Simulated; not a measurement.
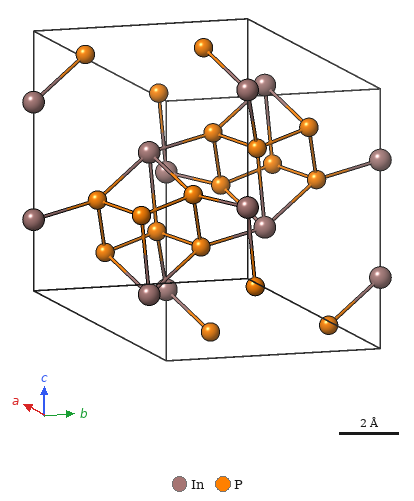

Lattice vibrations of crystalline InP₃, space group R-3m (No. 166), at the zone centre. Style: ball-and-stick. Shown: the conventional cell (3 times the calculation's cell), from a free direction. Lengths and directions refer to the drawn axes.

These are results of DFT LDA, scalar-relativistic, plane waves, PAW, not measurements.

Input
```yaml
crystal:
  lattice:
    - [3.6897543634, 2.1302806749, 3.2433577917]
    - [-3.6897543634, 2.1302806749, 3.2433577917]
    - [0.0, -4.2605613499, 3.2433577917]
  atoms:
    - { symbol: In, position: [0.2737685012, 0.2737685012, 0.2737685012] }
    - { symbol: In, position: [0.7262314988, 0.7262314988, 0.7262314988] }
    - { symbol: P, position: [0.7939057305, 0.241633517, 0.7939057305] }
    - { symbol: P, position: [0.7939057305, 0.7939057305, 0.241633517] }
    - { symbol: P, position: [0.241633517, 0.7939057305, 0.7939057305] }
    - { symbol: P, position: [0.2060942695, 0.758366483, 0.2060942695] }
    - { symbol: P, position: [0.758366483, 0.2060942695, 0.2060942695] }
    - { symbol: P, position: [0.2060942695, 0.2060942695, 0.758366483] }
basis:
  ecutwfc: 420
kpoints:
  mp_grid: { grid: [6, 6, 6] }
hamiltonian:
  xc: lda
scf:
  occupations: { method: fermi_dirac, width: 0.15 }
output:
  eigenvalues: true
phonons:
  method: dfpt
  eigenvectors: true
```

Run as
```bash
dft run input.yaml --threads 4 --pin off --max-ram 12288MiB --backend cpu --events-out ev --progress --plain --runs-dir out
```

The frequencies depend somewhat on the k-mesh and the smearing.

Which optical modes does it have, at what frequencies, and is it stable there?

Answer. The calculation's cell holds 8 atoms, so there are 21 optical modes, in 13 levels when close ones are counted together. No level is unstable.

```
level  symmetry  frequency (cm⁻¹)         activity
    1       E_g                73     Raman-active
    2       A₁g                81     Raman-active
    3       A₂u               126  infrared-active
    4       A₂g               132           silent
    5       E_u               134  infrared-active
    6       E_g               145     Raman-active
    7       E_g               282     Raman-active
    8       E_u               294  infrared-active
    9       A₁g               317     Raman-active
   10       A₂u               339  infrared-active
   11       A₁u               389           silent
   12    4-fold               406     not assigned
   13       A₁g               409     Raman-active
```

In this calculation the crystal has no gap, so free carriers would screen its infrared response.

The modes drawn as arrows (one member of each degenerate set), 6 of the levels:

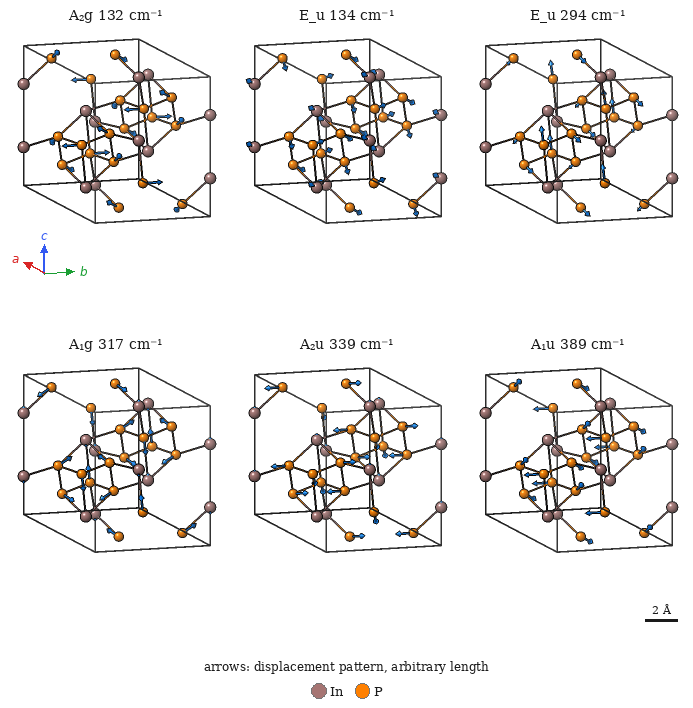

Cost: the LDA phonon run behind this took 81 s on 4 threads of virtual AMD Turin (Zen 5), with a peak memory of 2.3 GiB. The host was shared with other jobs. The program was a development build.
